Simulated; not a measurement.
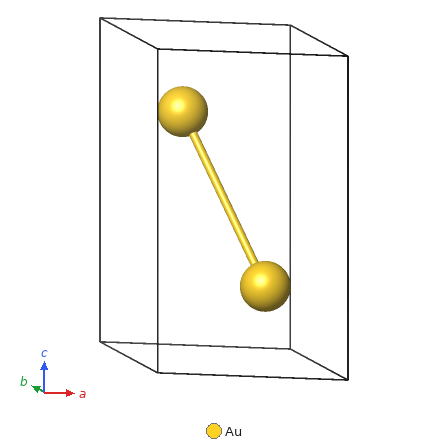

System: Au, space group P6_3/mmc (No. 194). The picture shows the conventional cell.

Structure:
```
Au
1.0
     2.90000    0.00000    0.00000
    -1.45000    2.51150    0.00000
     0.00000    0.00000    4.88000
Au
2
Direct
  0.33333 0.66667 0.75000
  0.66667 0.33333 0.25000
```

Computed with an electronic-structure code: periodic Kohn-Sham DFT of a crystal at fixed atoms, scaled to the stated factor times the given cell; pressure positive in compression, energy less spherical unpolarised free atoms. Level: PBEsol, no spin-orbit coupling.

method all-electron LAPW; relativity scalar; k mesh 14×14×8; occupations Fermi–Dirac; smearing width 0.03 eV; basis error target 0.5 (meV/atom); nucleus Gaussian.

V(given) is 17.77 Å³/atom.

Describe the result: the energy less free atoms and pressure against V/V(given). The V/V(given) takes the values 0.96, 0.99, 1.02, 1.06.

The energy less free atoms rises from −3.9117 eV/atom at V/V(given) 0.96 to −3.8308 eV/atom at 1.06. The pressure falls from −0.3 GPa at V/V(given) 0.96 to −12.8 GPa at 1.06.

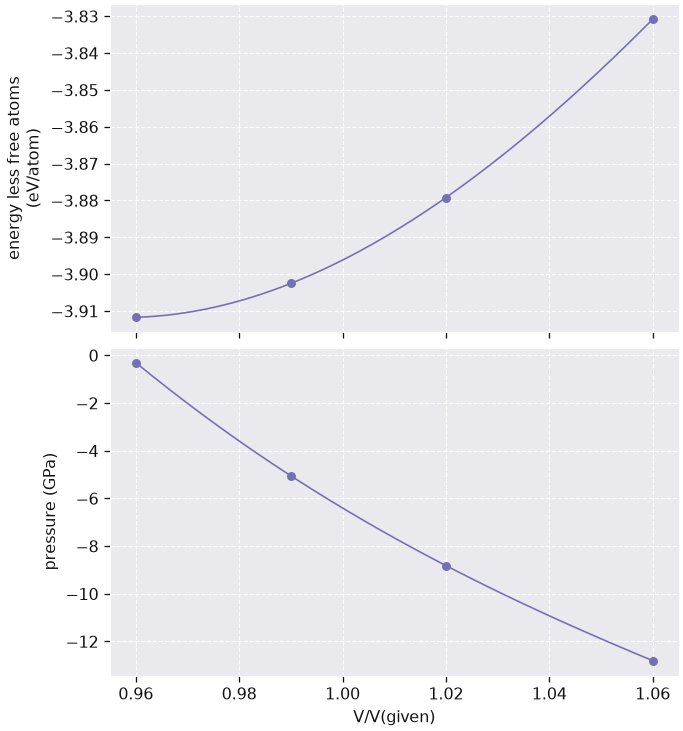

Limits of the calculation: no spin-orbit coupling on heavy atoms; the volumes run don't bracket the minimum of the energy, so any equilibrium value is extrapolated; the atomic fractions, and in a volume scan the shape, are frozen while scaling, which makes layered, chain and framework solids too stiff.

Cost: 4 timed runs behind this (inputs of 2 atoms) took 44 to 47 s of wall time each, on one thread of Intel Xeon Platinum 8488C (Sapphire Rapids). Launch command: `dft run input.yaml --threads 1 --pin off --max-ram 3072MiB --backend cpu --events-out ev --progress --plain --runs-dir out`. The hosts were shared, and the program was a development build.
